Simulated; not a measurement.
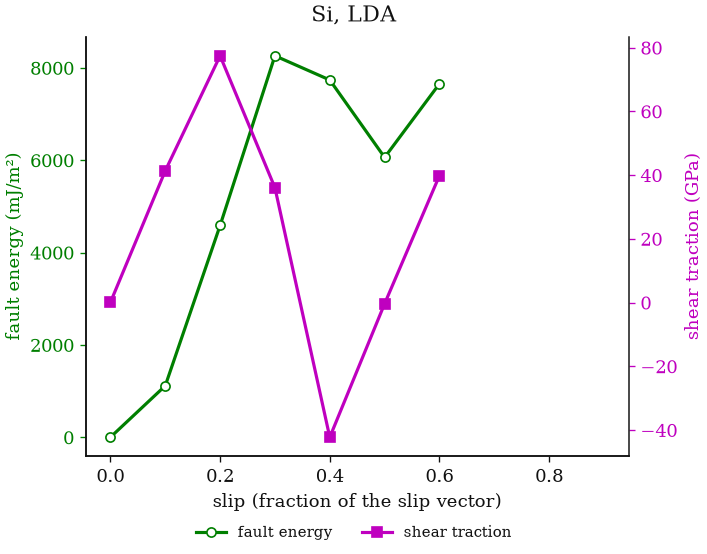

Plotted: fault energy and shear traction against slip for Si, space group R-3 (No. 148).

Starting cell:
```xyz
16
Lattice="4.6594 -2.6901 -1.8590 0.0000 0.0000 -5.5769 4.6594 8.0704 0.0000" Properties=species:S:1:pos:R:3 pbc="T T T"
Si    4.6661    7.5134   -1.3572
Si    4.6661    2.1332   -5.0751
Si    6.5147    1.0917   -6.0786
Si    6.5147    6.4719   -2.3607
Si    3.2607    0.2674   -5.3042
Si    3.2607    5.6476   -1.5863
Si    7.0070    5.1076   -6.0786
Si    2.3475    2.4174   -2.3607
Si    5.5792   -0.0168   -2.3607
Si    5.5792    5.3634   -4.2196
Si    4.1738    3.4976   -1.3572
Si    4.1738   -1.8826   -5.0751
Si    3.2607    0.2674   -2.1316
Si    3.2607    5.6476   -3.9906
Si    0.9421    0.5516   -5.0751
Si    5.6015    3.2417   -3.2162
```

Calculation: rigid slide of a crystal across a plane by tilting cell vector c, one fault a cell, unrelaxed, by plane-wave density functional theory with PAW datasets, free energies less that of the undisturbed cell; scalar-relativistic. Level: LDA, no spin polarisation.

wave cutoff 420 eV; k mesh 7×8×4; occupations Gaussian; smearing width 0.15 eV; k shift (0, 0, 0) (mesh steps); start relaxed; height of the cut 0 (fraction of cell vector c); slip vector (0, 1) (multiples of cell vectors a and b).

The points at slip 0.7, 0.8 and 0.9 are left out of the plot. What values does the calculation give there?

| slip (fraction of the slip vector) | fault energy (mJ/m²) | shear traction (GPa) |
| --- | --- | --- |
| 0.7 | 8112.5 | −35 |
| 0.8 | 4545.1 | −76 |
| 0.9 | 1114.6 | −41 |

Keep in mind: atoms far too close at some points of the scan.

Run times: 10 of the runs behind this (LDA single point; inputs of 16 atoms) needed 16 to 24 s of wall time each (median 19 s), on 2 threads of AMD EPYC 9R45 (Zen 5). Launch command: `dft run input.yaml --threads 2 --pin off --max-ram 5120MiB --backend cpu --events-out ev --progress --plain --runs-dir out`. The hosts were shared, and the program was a development build.
